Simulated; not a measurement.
**Geometry relaxation of Ru**

System: Ru (2 atoms in the cell).
Method: DFT PBE, scalar-relativistic, plane waves, PAW, no spin polarisation.

The structure derives from an entry of the Crystallography Open Database. It belongs to a series of runs on one base structure; here: volume × 1.10, shape and atoms relaxed. Figures and captions count atoms from 1; the log counts them from 0 in places.

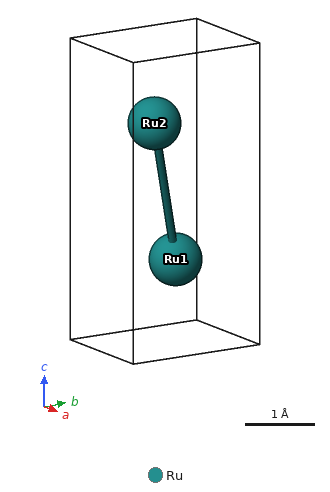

*The input geometry (ball-and-stick view of the cell of the calculation, seen slightly off an axis; atoms are numbered from 1 in the order of the input).*

### Summary

```tsv
quantity	value
outcome	converged
space group (tolerance 0.01 Å)	P6₃/mmc (194)
electrons treated	32
free energy	−11757.1584 eV
Fermi energy	20.533 eV
gap on the k-point mesh	none (metallic)
pressure	−23.49 GPa
final volume	30.28 Å³
largest force (length of the vector) at the end	under 0.001 eV/Å
final cell	a = 2.813 Å, b = 2.813 Å, c = 4.420 Å, α = 90.00°, β = 90.00°, γ = 120.00°
hardware	1 thread of Intel Xeon @ 2.50GHz (Skylake/Cascade Lake), 192 GiB of memory available, shared host
wall time	28 s
peak memory	0.47 GiB
```

### Remarks

The cell is under a tension of 23 GPa at this level, so it is not at its volume of zero pressure.

### The input
```yaml
crystal:
  lattice:
    - [2.8105916767, 0.0, 0.0]
    - [-1.4052958384, 2.4340437917, 0.0]
    - [0.0, 0.0, 4.4267505544]
  atoms:
    - { symbol: Ru, position: [0.3333333333, 0.6666666667, 0.25] }
    - { symbol: Ru, position: [0.6666666667, 0.3333333333, 0.75] }
basis:
  ecutwfc: 420
kpoints:
  mp_grid: { grid: [18, 18, 10] }
hamiltonian:
  xc: pbe
scf:
  occupations: { method: gaussian, width: 0.1 }
output:
  forces: true
  stress: true
  eigenvalues: true
relax:
  adjacent_minimum: "off"
  f_tol: 0.01
  max_steps: 30
  cell: { stress_tol: 0.1, fix: [volume] }
```

Run as:
```bash
dft run input.yaml --threads 1 --pin off --max-ram 2560MiB --backend cpu --events-out ev --progress --plain --runs-dir out
```

### Log
```
Engine: dft, x86_64-unknown-linux-gnu
Pseudopotentials: kind: paw
Pseudopotential: Ru, paw, valence charge 16, recommended cutoff 420 eV (normal), Ru.paw
Functional definition: PBE
  parameter kappa = 0.804
  parameter beta = 0.06672455060314922
  exchange = pbe_x(kappa = kappa, mu = beta*pi^2/3)
  correlation = pbe_c(beta = beta)
Crystal: 2 atoms, lattice volume = 30.284 Å³
Basis set: ecut = 420 eV, 591 PW (Γ), exchange–correlation on 40×40×60 points (8 copies of the dense FFT grid, shifted against one another)
Bands: 20, of which v1, the nominal top of the filled ones, is band 16 counted from 1 (15 counted from 0)
Symmetry: 24 space group operations
Space group: P63/mmc (ITA 194), of the structure as read, at distance tolerance 3.1e-5 Å
k-points: 222 of 3240
Non-local potential: Ru, projectors of the file, l = 0: 3, l = 1: 2, l = 2: 2, l = 3: 1
PAW form: soft (Blöchl's): semilocal exchange-correlation on the pseudo side does not see the compensation charge
PAW one-centre angular grid: Ru, 590 points (default); XC on 64 Gauss nodes
Initial density: superposition of atomic densities (neutral atoms: chi_scale 0, normalization atom), corrected by the library's trained network
Initial wavefunctions: pseudopotential atomic-orbital guess
Functional: x = pbe(κ = 0.804, μ = 0.2195149727645171), c = pbe(β = 0.06672455060314922)
SCF iter   1: F=—  HF=-11757.154461 eV  |F-HF|=—  |Δ(HF+E_count)|=         —  Δρ=5.76e-3  dr2=2.15e-3  ethr=1.77e-3  ⟨swp⟩=5.0  Hψ=17108  notcnv=0
preconditioner: auto → none  [metal: Δε(μ)=0.019 eV  Ē_g=5.058 eV  σ=0.100 eV  W_gap=0.10  n_scr=8 (ndim 8)  ℏωp=27.0 eV  f_vac=0.000  D(μ)=2.13/eV (n_scr^D=22)  sad-step TF]
SCF iter   2: F=—  HF=-11757.157133 eV  |F-HF|=—  |Δ(HF+E_count)|=   2.67e-3  Δρ=3.44e-3  dr2=8.03e-4  ethr=6.71e-6  ⟨swp⟩=2.0  Hψ=9617  notcnv=0
SCF iter   3: F=—  HF=-11757.158265 eV  |F-HF|=—  |Δ(HF+E_count)|=   1.13e-3  Δρ=2.45e-4  dr2=2.50e-6  ethr=2.51e-6  ⟨swp⟩=2.0  Hψ=7833  notcnv=0
SCF iter   4: F=—  HF=-11757.158266 eV  |F-HF|=—  |Δ(HF+E_count)|=   5.71e-7  Δρ=8.74e-5  dr2=4.97e-7  ethr=7.81e-9  ⟨swp⟩=2.0  Hψ=7978  notcnv=0
SCF iter   5: F=—  HF=-11757.158267 eV  |F-HF|=—  |Δ(HF+E_count)|=   1.33e-6  Δρ=2.94e-5  dr2=1.96e-7  ethr=1.55e-9  ⟨swp⟩=2.0  Hψ=7973  notcnv=0
SCF iter   6: F=-11757.158267 eV  HF=-11757.158267 eV  |F-HF|=1.43e-9  |Δ(HF+E_count)|=   5.64e-8  Δρ=4.06e-6  dr2=1.32e-9  ethr=3.13e-10  ⟨swp⟩=4.5  Hψ=14727  notcnv=0
SCF 1 converged in 6 iterations: F = -11757.158267 eV  dr2 = 1.32e-9
  greatest PAW one-centre occupation: 0.998 electrons in one spin orbital (limit 2), on the Ru atom at site 1 (counted from 0), in its partial waves of l = 0
relax step   1: F+E_penalty+E_count = -11757.15826706 eV  Δ(F+E_penalty+E_count) = +0.000e0 eV  max|allowed force component| = 3.701e-17 eV/Å  Δτ_max = 0.0000 Å  P = -23.516 GPa  Ω = 30.284 Å³  fix = [volume]  reactions: volume -23.516 GPa  (6 SCF iters, dr2 threshold 1.00e-7 eV, accepted)
Initial density: handed on by an earlier stage of this run
Initial wavefunctions: those handed on with the density
iter 1 solved again at ethr=1.12e-7 eV; its pass at ethr=3.10e-3 eV (dr2=3.59e-5 eV) is discarded
SCF iter   1: F=—  HF=-11757.158329 eV  |F-HF|=—  |Δ(HF+E_count)|=         —  Δρ=2.43e-4  dr2=7.85e-6  ethr=1.12e-7  ⟨swp⟩=3.5  Hψ=23986  notcnv=0
preconditioner: auto → none  [metal: Δε(μ)=0.009 eV  Ē_g=5.057 eV  σ=0.100 eV  W_gap=0.05  n_scr=8 (ndim 8)  ℏωp=27.0 eV  f_vac=0.000  D(μ)=2.14/eV (n_scr^D=22)]
SCF iter   2: F=—  HF=-11757.158315 eV  |F-HF|=—  |Δ(HF+E_count)|=   1.35e-5  Δρ=1.07e-4  dr2=1.46e-6  ethr=2.45e-8  ⟨swp⟩=1.1  Hψ=4566  notcnv=0
iter 3 did not close the SCF: its close was put off for the readings that it lacked (scf_convergence_deferred on its scf_iter line)
SCF iter   3: F=-11757.158315 eV  HF=-11757.158315 eV  |F-HF|=3.36e-8  |Δ(HF+E_count)|=   6.88e-8  Δρ=1.67e-5  dr2=5.74e-8  ethr=4.56e-9  ⟨swp⟩=2.3  Hψ=7199  notcnv=0
iter 4 did not close the SCF: its close was put off for the readings that it lacked (scf_convergence_deferred on its scf_iter line)
SCF iter   4: F=-11757.158315 eV  HF=-11757.158315 eV  |F-HF|=5.84e-10  |Δ(HF+E_count)|=   9.67e-9  Δρ=4.00e-6  dr2=1.12e-9  ethr=1.79e-10  ⟨swp⟩=2.8  Hψ=7905  notcnv=0
iter 5 did not close the SCF: its close was put off for the readings that it lacked (scf_convergence_deferred on its scf_iter line)
SCF iter   5: F=-11757.158315 eV  HF=-11757.158315 eV  |F-HF|=3.64e-12  |Δ(HF+E_count)|=  6.68e-10  Δρ=6.50e-7  dr2=2.65e-11  ethr=3.50e-12  ⟨swp⟩=2.5  Hψ=6412  notcnv=0
SCF iter   6: F=-11757.158315 eV  HF=-11757.158315 eV  |F-HF|=3.64e-12  |Δ(HF+E_count)|=  1.82e-12  Δρ=7.11e-8  dr2=6.33e-13  ethr=1.00e-12  ⟨swp⟩=1.0  Hψ=9769  notcnv=0
SCF 2 converged in 6 iterations: F = -11757.158315 eV  dr2 = 6.33e-13
relax step   2: F+E_penalty+E_count = -11757.15831536 eV  Δ(F+E_penalty+E_count) = -4.831e-5 eV  max|allowed force component| = 3.354e-17 eV/Å  Δτ_max = 0.0000 Å  P = -23.471 GPa  Ω = 30.284 Å³  energy of the carried Pulay correction = +1.379e-6 eV  fix = [volume]  reactions: volume -23.471 GPa  (6 SCF iters, dr2 threshold 2.00e-7 eV, accepted)
iter 1 solved again at ethr=1.99e-8 eV; its pass at ethr=3.10e-3 eV (dr2=6.36e-6 eV) is discarded
SCF iter   1: F=—  HF=-11757.158368 eV  |F-HF|=—  |Δ(HF+E_count)|=         —  Δρ=1.00e-4  dr2=1.32e-6  ethr=1.99e-8  ⟨swp⟩=3.5  Hψ=23984  notcnv=0
preconditioner: auto → none  [metal: Δε(μ)=0.008 eV  Ē_g=5.057 eV  σ=0.100 eV  W_gap=0.05  n_scr=8 (ndim 8)  ℏωp=27.0 eV  f_vac=0.000  D(μ)=2.14/eV (n_scr^D=22)]
SCF iter   2: F=—  HF=-11757.158357 eV  |F-HF|=—  |Δ(HF+E_count)|=   1.10e-5  Δρ=4.35e-5  dr2=2.44e-7  ethr=4.12e-9  ⟨swp⟩=1.1  Hψ=4623  notcnv=0
iter 3 did not close the SCF: its close was put off for the readings that it lacked (scf_convergence_deferred on its scf_iter line)
SCF iter   3: F=-11757.158357 eV  HF=-11757.158357 eV  |F-HF|=4.47e-9  |Δ(HF+E_count)|=   1.31e-8  Δρ=6.50e-6  dr2=8.19e-9  ethr=7.62e-10  ⟨swp⟩=2.3  Hψ=7010  notcnv=0
iter 4 did not close the SCF: its close was put off for the readings that it lacked (scf_convergence_deferred on its scf_iter line)
SCF iter   4: F=-11757.158357 eV  HF=-11757.158357 eV  |F-HF|=7.82e-11  |Δ(HF+E_count)|=   1.27e-9  Δρ=1.54e-6  dr2=1.89e-10  ethr=2.56e-11  ⟨swp⟩=2.7  Hψ=7909  notcnv=0
iter 5 did not close the SCF: its close was put off for the readings that it lacked (scf_convergence_deferred on its scf_iter line)
SCF iter   5: F=-11757.158357 eV  HF=-11757.158357 eV  |F-HF|=1.82e-12  |Δ(HF+E_count)|=  9.82e-11  Δρ=3.20e-7  dr2=7.01e-12  ethr=1.00e-12  ⟨swp⟩=2.3  Hψ=6199  notcnv=0
SCF iter   6: F=-11757.158357 eV  HF=-11757.158357 eV  |F-HF|=0.00e0  |Δ(HF+E_count)|=  5.46e-12  Δρ=4.88e-8  dr2=1.51e-13  ethr=1.00e-12  ⟨swp⟩=1.0  Hψ=9768  notcnv=0
SCF 3 converged in 6 iterations: F = -11757.158357 eV  dr2 = 1.51e-13
relax step   3: F+E_penalty+E_count = -11757.15835731 eV  Δ(F+E_penalty+E_count) = -4.194e-5 eV  max|allowed force component| = 2.544e-17 eV/Å  Δτ_max = 0.0000 Å  P = -23.491 GPa  Ω = 30.284 Å³  energy of the carried Pulay correction = +8.156e-7 eV  fix = [volume]  reactions: volume -23.491 GPa  (6 SCF iters, dr2 threshold 2.00e-7 eV, accepted)
Initial wavefunctions: pseudopotential atomic-orbital guess (no wavefunctions were taken with the density)
iter 1 solved again at ethr=1.44e-8 eV; its pass at ethr=3.10e-3 eV (dr2=4.60e-6 eV) is discarded
SCF iter   1: F=—  HF=-11757.158367 eV  |F-HF|=—  |Δ(HF+E_count)|=         —  Δρ=4.32e-6  dr2=7.82e-10  ethr=1.44e-8  ⟨swp⟩=3.0  Hψ=31199  notcnv=0
SCF iter   2: F=—  HF=-11757.158356 eV  |F-HF|=—  |Δ(HF+E_count)|=   1.09e-5  Δρ=2.18e-6  dr2=2.05e-10  ethr=2.44e-12  ⟨swp⟩=3.0  Hψ=11321  notcnv=0
iter 3 did not close the SCF: its close was put off for the readings that it lacked (scf_convergence_deferred on its scf_iter line)
SCF iter   3: F=-11757.158356 eV  HF=-11757.158356 eV  |F-HF|=1.82e-12  |Δ(HF+E_count)|=  1.16e-10  Δρ=4.49e-7  dr2=2.06e-11  ethr=1.00e-12  ⟨swp⟩=2.1  Hψ=8010  notcnv=0
iter 4 did not close the SCF: its close was put off for the readings that it lacked (scf_convergence_deferred on its scf_iter line)
SCF iter   4: F=-11757.158356 eV  HF=-11757.158356 eV  |F-HF|=3.64e-12  |Δ(HF+E_count)|=  1.82e-12  Δρ=1.50e-7  dr2=9.15e-13  ethr=1.00e-12  ⟨swp⟩=1.0  Hψ=4440  notcnv=0
iter 5 did not close the SCF: its close was put off for the readings that it lacked (scf_convergence_deferred on its scf_iter line)
SCF iter   5: F=-11757.158356 eV  HF=-11757.158356 eV  |F-HF|=1.82e-12  |Δ(HF+E_count)|=  3.64e-12  Δρ=4.41e-8  dr2=1.48e-13  ethr=1.00e-12  ⟨swp⟩=1.0  Hψ=4440  notcnv=0
iter 6 did not close the SCF: its close was put off for the readings that it lacked (scf_convergence_deferred on its scf_iter line)
SCF iter   6: F=-11757.158356 eV  HF=-11757.158356 eV  |F-HF|=0.00e0  |Δ(HF+E_count)|=    0.00e0  Δρ=1.01e-8  dr2=6.52e-15  ethr=1.00e-12  ⟨swp⟩=1.0  Hψ=4440  notcnv=0
SCF iter   7: F=-11757.158356 eV  HF=-11757.158356 eV  |F-HF|=0.00e0  |Δ(HF+E_count)|=    0.00e0  Δρ=4.35e-9  dr2=1.14e-15  ethr=1.00e-12  ⟨swp⟩=1.0  Hψ=9768  notcnv=0
SCF 4 converged in 7 iterations: F = -11757.158356 eV  dr2 = 1.14e-15
relax step   4: F+E_penalty+E_count = -11757.15835637 eV  Δ(F+E_penalty+E_count) = +9.383e-7 eV  max|allowed force component| = 2.660e-17 eV/Å  Δτ_max = 0.0000 Å  P = -23.490 GPa  Ω = 30.284 Å³  fix = [volume]  reactions: volume -23.490 GPa  stress off target by 1.85e-4 GPa on what of the cell is left free  SCF on the basis re-selected at this cell (its energy is not comparable with the rows above)  (7 SCF iters)
```

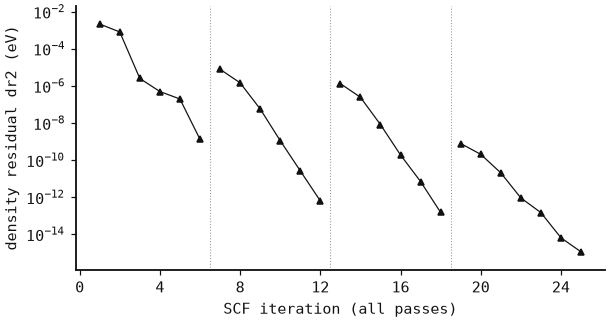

*Convergence of the self-consistent field: density residual dr2 against the SCF iteration. The dotted lines part the SCF passes of the relaxation: geometry steps, rejected trials and re-solves on a re-selected basis.*

The passes take 6, 6, 6 and 7 iterations.

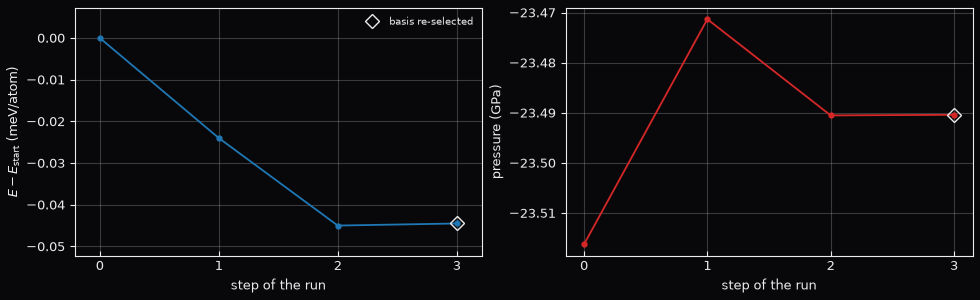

*Progress of the relaxation, step by step (the first geometry is step 0 here and step 1 in the log).*

The atoms keep their places relative to the cell (all moves are under 0.005 Å). The space group stays P6_3/mmc (No. 194). After 2 geometry steps the energy has fallen by next to nothing (0.0 meV per atom). All forces vanish by symmetry, so only the cell relaxes. The pressure goes from −23.52 to −23.49 GPa. A last SCF at the same geometry on a re-selected plane-wave basis shifts the energy by +0.0 meV per atom. (Atoms are counted from 1 in the order of the input.)

```
basis re-selected at this cell: Δ(F+E_penalty+E_count) = +9.383e-7 eV, ΔP = +0.000 GPa vs the last step (what re-selecting the basis moved, of the pressure what is left beyond the Pulay correction that the steps carried, after the strain that the cell walked since its last selection, with what the two solves' SCF thresholds leave and, on support functions, any second-order correction that the steps lacked; it is no measure of the basis error at this ecutwfc). This SCF's stress stands 1.85e-4 GPa from its target on what of the cell is left free (relax.cell.stress_tol is 1.00e-1 GPa) and its largest allowed force component is 2.66e-17 eV/Å (relax.f_tol is 1.00e-2 eV/Å): within both
SCF converged after 7 iterations
Free energy (F): -11757.158356 eV
Harris-Foulkes:  -11757.158356 eV  (|F-HF|=0.00e0)
Internal energy: -11757.147675 eV  (E = F + TS)
E sigma→0 (E₀):  -11757.153016 eV
Entropy (-TS):   -0.010681 eV (-5.340 meV/atom)
Fermi energy:    20.532975 eV
--- Per-component energies (eV) ---
  E_band       = -191.997019
  E_kinetic    = 1020.646184
  E_local      = -2742.289232  (includes V_loc(G=0)·N_el)
  E_nonlocal   = 685.648849
  E_hartree    = 880.592494
  E_xc         = -378.190506
  E_vxc        = -474.498061  (∫ρ·V_xc dr)
  E_paw        = -6920.990141  (= ΣΔE_a)
  E_vpaw       = -442.689422  (= ΣTr[D̂ρ^β])
  E_aug_tail   = -0.000324  (compensation charges beyond the density's cutoff)
  E_ewald      = -4302.564999
  E_smearing   = -0.010681  (= −TS)
  E_closure    = -0.000000  (closes the sum)
  Σ components = -11757.158356   (vs F -11757.158356, Δ=0.00e0)
--- Forces (eV/Å), atoms counted from 1 ---
  atom   1  Ru     0.00000000    -0.00000000     0.00000000
  atom   2  Ru    -0.00000000     0.00000000     0.00000000
  max |Σ_I F_I| component: 2.31e-18 eV/Å
--- Stress (GPa, compression-positive) ---
      -23.490494       0.000000       0.000000
        0.000000     -23.490494       0.000000
        0.000000       0.000000     -23.490217
  P = ⅓ Tr σ = -23.4904 GPa (-234.904 kbar)
--- Band table (eV; the first three rows and the last of 222) ---
  k-point 0: bands = ["-52.3918", "-52.2591", "-22.7175", "-22.0661", "-22.0661", "-21.9407", "-21.9407", "-21.9087", "13.1979", "15.1474", "18.3367", "18.3367", "18.5369", "18.9189", "18.9189", "19.3080", "19.3080", "21.5378", "21.5378", "21.8156"]
  k-point 1: bands = ["-52.3886", "-52.2624", "-22.6984", "-22.0631", "-22.0631", "-21.9438", "-21.9438", "-21.9292", "13.2998", "15.1766", "18.2709", "18.2709", "18.4879", "18.8604", "18.8604", "19.4493", "19.4493", "21.4467", "21.5424", "21.5424"]
  k-point 2: bands = ["-52.3793", "-52.2719", "-22.6428", "-22.0542", "-22.0542", "-21.9887", "-21.9528", "-21.9528", "13.5958", "15.2516", "18.1581", "18.1581", "18.3560", "18.7077", "18.7077", "19.7811", "19.7811", "20.5706", "21.5316", "21.5316"]
  k-point 221: bands = ["-52.2535", "-52.2535", "-22.5436", "-22.5436", "-22.3505", "-22.3505", "-22.0465", "-22.0465", "16.5066", "16.5066", "17.0190", "17.0190", "18.1773", "18.1773", "19.5546", "19.5546", "21.5588", "21.5588", "28.0459", "28.0459"]
--- Relaxed structure (3 steps of the walk, 3 accepted, 1 SCFs on fresh bases) ---
  F+E_penalty+E_count = -11757.15835637 eV   max|allowed force component| = 2.660e-17 eV/Å   (the final SCF, on the basis selected at the relaxed cell)
  cell:  # Å, volume = 30.2839 Å³
    - [2.812629506846078, 2.888849052739905e-11, 0.0]
    - [-1.406314753448057, 2.4358086043479568, 0.0]
    - [0.0, 0.0, 4.420338264618286]
  atoms:
    - { symbol: Ru, position: [0.3333333333333333, 0.6666666666666667, 0.25] }
    - { symbol: Ru, position: [0.6666666666666665, 0.3333333333333333, 0.75] }
```

### Trajectory as extended XYZ (Å, eV, eV/Å), 4 frames, from step=1 to step=4
```
2
Lattice="2.8106 0.0000 0.0000 -1.4053 2.4340 0.0000 0.0000 0.0000 4.4268" Properties=species:S:1:pos:R:3:forces:R:3 step=1 energy=-11757.15827 pressure_GPa=-23.52
Ru    0.0000    1.6227    1.1067    0.0000   0.0000   0.0000
Ru    1.4053    0.8113    3.3201    0.0000   0.0000   0.0000
2
Lattice="2.8140 0.0000 0.0000 -1.4070 2.4370 0.0000 0.0000 0.0000 4.4159" Properties=species:S:1:pos:R:3:forces:R:3 step=2 energy=-11757.15832 pressure_GPa=-23.47
Ru    0.0000    1.6247    1.1040    0.0000   0.0000   0.0000
Ru    1.4070    0.8123    3.3119    0.0000   0.0000   0.0000
2
Lattice="2.8126 0.0000 0.0000 -1.4063 2.4358 0.0000 0.0000 0.0000 4.4203" Properties=species:S:1:pos:R:3:forces:R:3 step=3 energy=-11757.15836 pressure_GPa=-23.49
Ru    0.0000    1.6239    1.1051    0.0000   0.0000   0.0000
Ru    1.4063    0.8119    3.3153    0.0000   0.0000   0.0000
2
Lattice="2.8126 0.0000 0.0000 -1.4063 2.4358 0.0000 0.0000 0.0000 4.4203" Properties=species:S:1:pos:R:3:forces:R:3 step=4 energy=-11757.15836 pressure_GPa=-23.49
Ru    0.0000    1.6239    1.1051    0.0000   0.0000   0.0000
Ru    1.4063    0.8119    3.3153    0.0000   0.0000   0.0000
```
